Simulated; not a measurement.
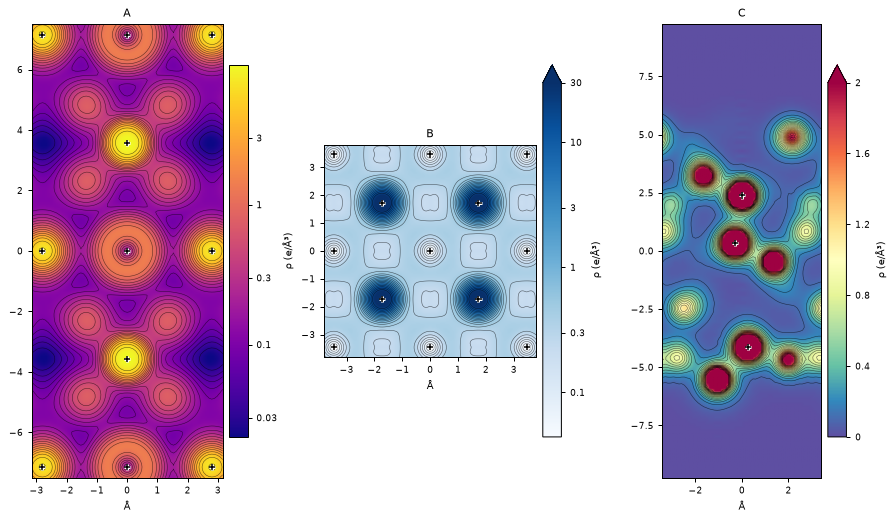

The valence charge density (pseudo) of 3 systems, each on a plane through atoms (crosses mark nuclei in the plane).

All numbers below come from DFT PBEsol, scalar-relativistic, plane waves, PAW.

System 1: ZnO (slab), the (100) plane of the calculation cell, a cut from vacuum to vacuum. 

```yaml
crystal:
  lattice:
    - [3.23002, 0.00000, 0.00000]
    - [-1.61501, 5.91724, 0.00000]
    - [0.00000, 0.00000, 26.20480]
  atoms:
    - { symbol: Zn, position: [0.88765, 0.77528, 0.28312] }
    - { symbol: Zn, position: [0.15701, 0.31384, 0.31623] }
    - { symbol: O, position: [0.74032, 0.48049, 0.31995] }
    - { symbol: O, position: [0.00374, 0.00746, 0.33695] }
    - { symbol: Zn, position: [0.48909, 0.97814, 0.38231] }
    - { symbol: Zn, position: [0.76174, 0.52335, 0.40060] }
    - { symbol: O, position: [0.34405, 0.68798, 0.41552] }
    - { symbol: O, position: [0.61272, 0.22535, 0.43054] }
    - { symbol: Zn, position: [0.10148, 0.20287, 0.47675] }
    - { symbol: Zn, position: [0.36997, 0.73986, 0.49361] }
    - { symbol: O, position: [0.95384, 0.90762, 0.50783] }
    - { symbol: O, position: [0.22302, 0.44592, 0.52529] }
    - { symbol: Zn, position: [0.71139, 0.42241, 0.57135] }
    - { symbol: Zn, position: [0.98068, 0.96161, 0.58594] }
    - { symbol: O, position: [0.56203, 0.12435, 0.59965] }
    - { symbol: O, position: [0.83460, 0.66924, 0.61857] }
    - { symbol: Zn, position: [0.32823, 0.65508, 0.66529] }
    - { symbol: Zn, position: [0.59304, 0.18714, 0.68105] }
    - { symbol: O, position: [0.17398, 0.34901, 0.68269] }
    - { symbol: O, position: [0.45091, 0.90198, 0.70676] }
```

System 2: SiNi₃, the (100) plane of the conventional cell. Space group Pm-3m; changed on purpose from its base cell (all atoms moved at random, sigma 0.25 A a component, cell strained at random, sigma 0.1; relaxed back); computed without spin polarisation.

```cif
data_structure
_symmetry_space_group_name_H-M 'P 1'
_symmetry_Int_Tables_number 1
_cell_length_a 3.4611
_cell_length_b 3.4612
_cell_length_c 3.4610
_cell_angle_alpha 90.000
_cell_angle_beta 90.001
_cell_angle_gamma 90.000
_cell_volume 41.46
loop_
_atom_site_label
_atom_site_type_symbol
_atom_site_fract_x
_atom_site_fract_y
_atom_site_fract_z
_atom_site_occupancy
Si1 Si 0.50000 0.50000 0.50000 1
Ni1 Ni 0.50000 0.00000 0.00000 1
Ni2 Ni 0.00000 0.50000 0.00000 1
Ni3 Ni 0.00000 0.00000 0.50000 1
```

System 3: BaTiO₃ (interface cell), the (100) plane of the calculation cell. Computed pressure about −2 GPa in this cell; computed without spin polarisation.

```cif
data_structure
_symmetry_space_group_name_H-M 'P 1'
_symmetry_Int_Tables_number 1
_cell_length_a 5.6142
_cell_length_b 5.6142
_cell_length_c 14.3070
_cell_angle_alpha 90.000
_cell_angle_beta 90.000
_cell_angle_gamma 120.000
_cell_volume 390.54
loop_
_atom_site_label
_atom_site_type_symbol
_atom_site_fract_x
_atom_site_fract_y
_atom_site_fract_z
_atom_site_occupancy
Ba1 Ba 0.33333 0.66667 0.11359 1
Ba2 Ba 0.00000 0.00000 0.25000 1
Ba3 Ba 0.66667 0.33333 0.38641 1
Ti1 Ti 0.00000 0.00000 0.00000 1
Ti2 Ti 0.66667 0.33333 0.15612 1
Ti3 Ti 0.33333 0.66667 0.34388 1
O1 O 0.83866 0.16134 0.08915 1
O2 O 0.50000 0.50000 0.25000 1
O3 O 0.16134 0.83866 0.41085 1
O4 O 0.83866 0.67732 0.08915 1
O5 O 0.50000 0.00000 0.25000 1
O6 O 0.16134 0.32268 0.41085 1
O7 O 0.32268 0.16134 0.08915 1
O8 O 0.00000 0.50000 0.25000 1
O9 O 0.67732 0.83866 0.41085 1
Ba4 Ba 0.33333 0.66667 0.88641 1
Ba5 Ba 0.00000 0.00000 0.75000 1
Ba6 Ba 0.66667 0.33333 0.61359 1
Ti4 Ti 0.66667 0.33333 0.84388 1
Ti5 Ti 0.33333 0.66667 0.65612 1
O10 O 0.83866 0.16134 0.91085 1
O11 O 0.50000 0.50000 0.75000 1
O12 O 0.16134 0.83866 0.58915 1
O13 O 0.83866 0.67732 0.91085 1
O14 O 0.50000 0.00000 0.75000 1
O15 O 0.16134 0.32268 0.58915 1
O16 O 0.32268 0.16134 0.91085 1
O17 O 0.00000 0.50000 0.75000 1
O18 O 0.67732 0.83866 0.58915 1
Ti6 Ti 0.00000 0.00000 0.50000 1
```

Match each panel to its system.

Answer. Panel A is system 3, BaTiO₃: the plane holds Ba, Ti and O. Panel B is system 2, SiNi₃: the plane holds Si and Ni. Si–Ni (2.45 Å): ρ at the midpoint is about 0.38 e/Å³. Panel C is system 1, ZnO: the plane holds O and Zn.

Wall time of the runs: PBEsol cell relaxation (2 runs, 4 to 30 atoms), 84 s to 7.2 min each on 2 to 4 threads; PBEsol relaxation (20 atoms), 13 min on 2 threads. They ran on various AMD EPYC and Intel Xeon processors. Launch command of the longest: `dft run input.yaml --threads 2 --pin off --max-ram 5120MiB --backend cpu --events-out ev --progress --plain --runs-dir out`. This isn't a like-for-like benchmark. The hosts were shared, so the times are rough. The program was a development build.
